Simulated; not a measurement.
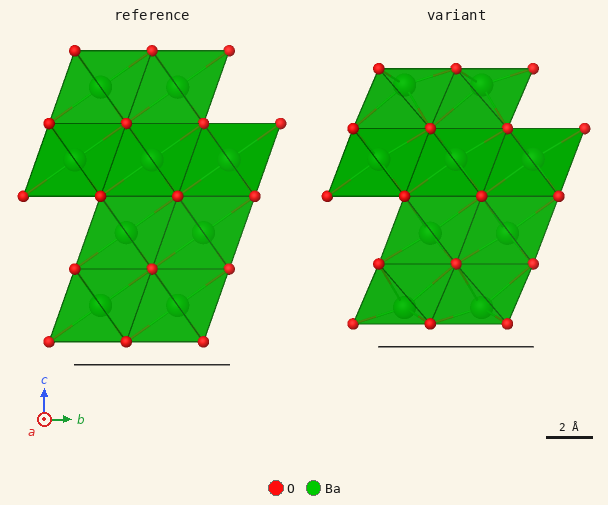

Left: a (1 1 1) slab of BaO as cut from the relaxed bulk. Right: the same structure after one change, at the same scale. Style: polyhedral. Shown: the 1 × 2 repeat of the cell, outlined in the plane, without the vacuum, along the a axis.

All numbers below come from an electronic-structure code, DFT PBEsol, scalar-relativistic, plane waves, PAW. Set-up: plane-wave cutoff 420 eV; occupations gaussian; no spin polarisation. The k-mesh is chosen for each cell (8×8×8, 9×9×1). Smearing widths differ between the runs.

The atoms of the slab are relaxed at the bulk's in-plane cell.

What does the change do?

Answer. The slab isn't stoichiometric; relaxing it gains 1.322 J/m². The top spacing, between the O and Ba planes, goes from 1.58 to 0.71 Å (−55.0 %), the bottom one (O to Ba) from 1.58 to 0.71 Å (−55.0 %). The work function of the top face goes from 8.49 to 6.09 eV. The cell doesn't change. The largest moves relative to the structure's centre, 0.78 Å, are those of O atoms. Largest moves by element: O 0.78 Å, Ba 0.09 Å. Some distances before and after: Ba–O 2.745 → 2.352 to 2.937 Å.

Wall time of the runs, where recorded: PBEsol single point (2 runs, 2 to 9 atoms), 1.8 to 39 s each; PBEsol relaxation (9 atoms), 2.9 min. They ran on one thread of AMD EPYC 7R13 (Zen 3), where recorded. Each time covers all that its run computed. Some hosts were shared, and the program was a development build.
